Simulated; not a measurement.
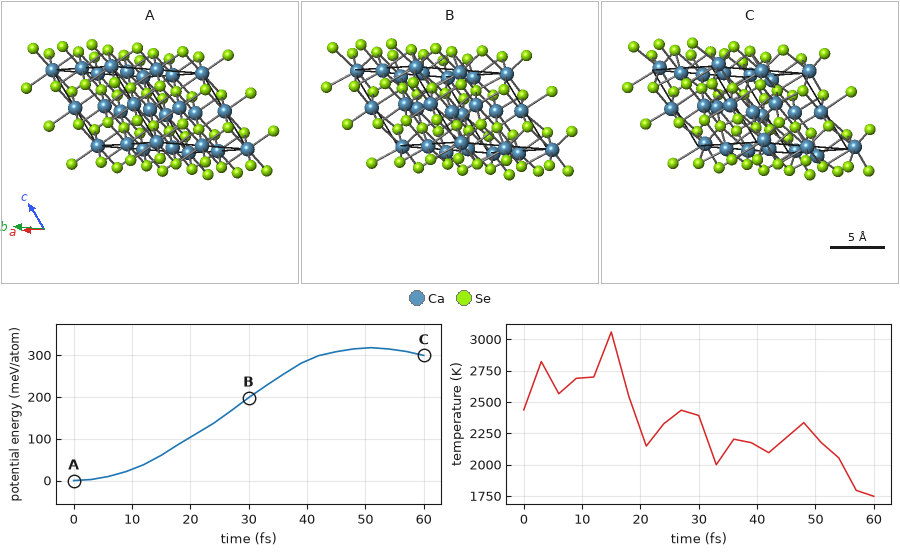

Molecular dynamics of a 16-atom cell of CaSe (set up in Fm-3m), 60 fs long. Frames (A at 0 fs, B at 30 fs, C at 60 fs) and the history of the run. The picture is a ball-and-stick view of the reduced simulation cell, seen from a free direction. Bonds to atoms that aren't drawn are left out. Lengths and directions refer to the drawn axes.

Level of theory: DFT PBE, scalar-relativistic, plane waves, PAW. Run with plane-wave cutoff 420 eV; k-point mesh 2 × 2 × 2; Fermi-Dirac smearing 0.224 eV; volume 1.1 times that of the reference cell; Langevin thermostat (NVT); set temperature 2600 K; time step 3 fs; friction 0.02 per fs.

Question: Describe the run.

Answer: In the second half of the run the atoms are, in the root-mean-square, this far from where they began (common drift taken out): Ca 0.47 Å, Se 0.26 Å. The run lasts only 60 fs, too short to tell vibration from diffusion. The mean temperature in the second half is 2109 K (standard deviation 192 K). The potential energy still changes at the end, so equilibrium isn't shown. The potential energy in the second half lies on average 284 meV per atom above the first frame. The mean pressure there is 2.6 GPa.

The PBE dynamics run behind this (16 atoms in its input) needed 4.4 min on 4 threads of Arm Neoverse N1. The command was `dft run input.yaml --threads 4 --pin off --max-ram 5120MiB --backend cpu --events-out ev --progress --plain --runs-dir out`. The host was shared, and the program was a development build.
